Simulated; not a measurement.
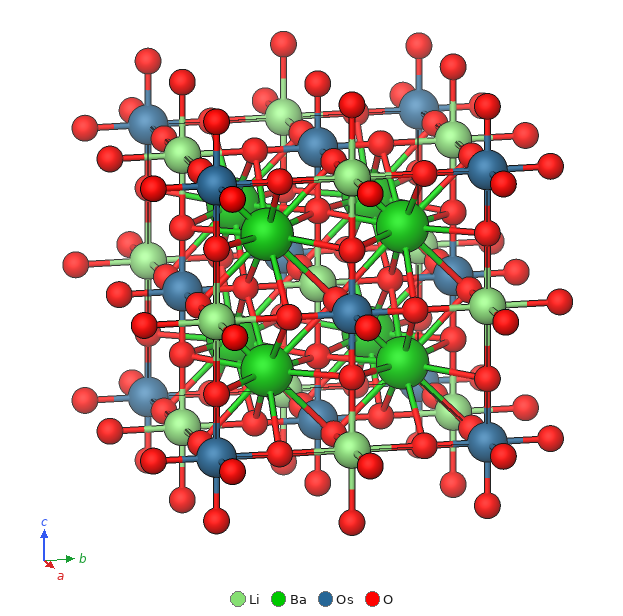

Structure drawing (ball-and-stick), viewed slightly off an axis. Lines trace the edges of the conventional unit cell. A few atoms beyond the faces are included.

The composition is Ba2LiOsO6.

Name the structure type.

Answer. Double perovskite (elpasolite, K₂NaAlF₆ type).

Give the coordination environment of Os.

Answer. Six O in an octahedral arrangement.

How many neighbours does Li have, and of what kind?

Answer. Six O in an octahedral arrangement.

Does the bonding give isolated units, chains, sheets or a framework?

Answer. With all bonds counted the structure is a three-dimensional framework. Leaving out the bonds to Ba and Li, what remains is separate OsO6 groups.

The picture shows a structure as deposited in the Crystallography Open Database, scaled to 101.5 % of the listed volume; the geometry isn't optimised. An electronic-structure calculation with the program was run on it.

The run behind this (10 atoms in its input) needed 87 s (wall time) on one thread (processor not recorded). The program was a development build.
